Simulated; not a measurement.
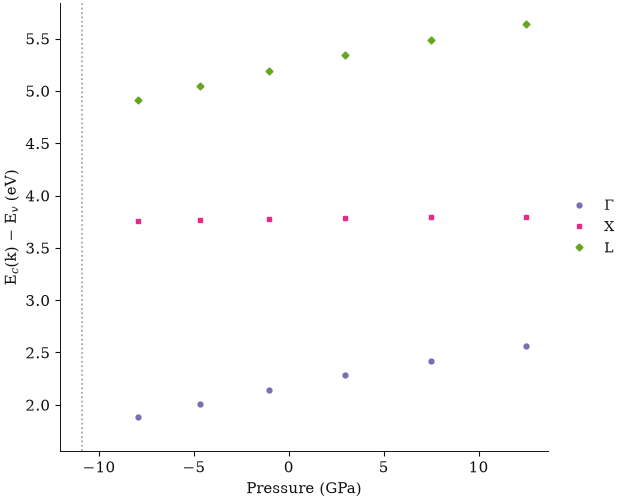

Lowest conduction level at each named k point, counted from the valence-band top at Γ. One run is left out (dotted line).

System: zincblende GaN, space group F-43m, 2 atoms in the primitive cell. The cell is scaled uniformly. Method: r2SCAN, all-electron LAPW, no spin polarisation, no spin-orbit coupling, 10×10×10 k mesh.

| pressure | Γ (eV) | X (eV) | L (eV) | volume (Å³/atom) |
| --- | --- | --- | --- | --- |
| −8.0 GPa | 1.88 | 3.75 | 4.91 | 11.90 |
| −4.7 GPa | 2.01 | 3.76 | 5.05 | 11.67 |
| −1.1 GPa | 2.15 | 3.77 | 5.19 | 11.44 |
| 3.0 GPa | 2.28 | 3.78 | 5.34 | 11.21 |
| 7.5 GPa | 2.42 | 3.79 | 5.49 | 10.99 |
| 12.5 GPa | 2.56 | 3.80 | 5.64 | 10.76 |

**What does the missing run, at −10.9 GPa, give?**

Fits through the other points give 1.76 eV at Γ (a parabola), 3.75 eV at X (a straight line) and 4.78 eV at L (a parabola). The run itself gives 1.75, 3.75 and 4.78 eV, within 0.01 eV of the estimates.

**What are the pressure coefficients?**

Straight lines through the points have slopes of +35 at Γ, +2 at X and +37 at L (meV per GPa). The points bend away from straight lines by up to 0.03 eV, so these are means over the range.

**Which of these conduction levels is lowest, and does that change?**

The lowest is the one at Γ, over the whole range, so among these points the gap stays direct.

LDA, GGA and most meta-GGA functionals understate gaps. The usual form of GaN is wurtzite.

Timing: 7 timed runs behind this (r2SCAN single point; inputs of 2 atoms) took 32 s of wall time each, on one thread of Arm Neoverse N1. Launch command: `dft run input.yaml --threads 1 --pin off --max-ram 3072MiB --backend cpu --events-out ev --progress --plain --runs-dir out`. The hosts were shared with other jobs. The program was a development build.
